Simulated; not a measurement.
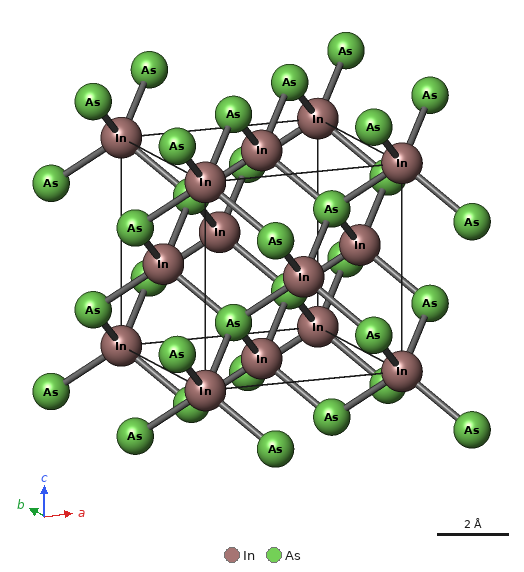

This is the input geometry for a relaxation of a crystal of InAs (set up in F-43m). Style: ball-and-stick. Shown: the conventional cell (4 times the calculation's cell), slightly off an axis. Lengths and directions refer to the drawn axes.

All numbers below come from an electronic-structure code, DFT PBEsol, scalar-relativistic, plane waves, PAW.

Input file:
```yaml
crystal:
  lattice:
    - [0.0, 3.024, 3.024]
    - [3.024, 0.0, 3.024]
    - [3.024, 3.024, 0.0]
  atoms:
    - { symbol: In, position: [0.0, 0.0, 0.0] }
    - { symbol: As, position: [0.75, 0.75, 0.75] }
basis:
  ecutwfc: 420
kpoints:
  mp_grid: { grid: [12, 12, 12] }
hamiltonian:
  xc: pbesol
scf:
  occupations: { method: gaussian, width: 0.1 }
output:
  forces: true
  stress: true
  eigenvalues: true
relax:
  adjacent_minimum: "off"
  f_tol: 0.005
  max_steps: 80
  cell: { stress_tol: 0.05 }
```

Run as
```bash
dft run input.yaml --threads 2 --pin off --max-ram 5120MiB --backend cpu --events-out ev --progress --plain --runs-dir out
```

Where does the relaxation end?

Answer. The energy falls by 1.9 meV per atom in 2 accepted moves (3 points after the start). All forces vanish by symmetry, so only the cell relaxes. The pressure goes from 1.12 to −0.01 GPa. The SCF was repeated once at an unchanged geometry on a basis and grid sized afresh for the cell, which shifted the energy by 0.1 meV per atom at most. No atom moves by more than 0.005 Å relative to the cell. The volume changes by +2.0 %, with a = b = c 6.048 → 6.087 Å (+0.7 %). Near-neighbour distances that change, for instance: In1–As2 2.619 → 2.636 Å. The space group stays F-43m (No. 216).
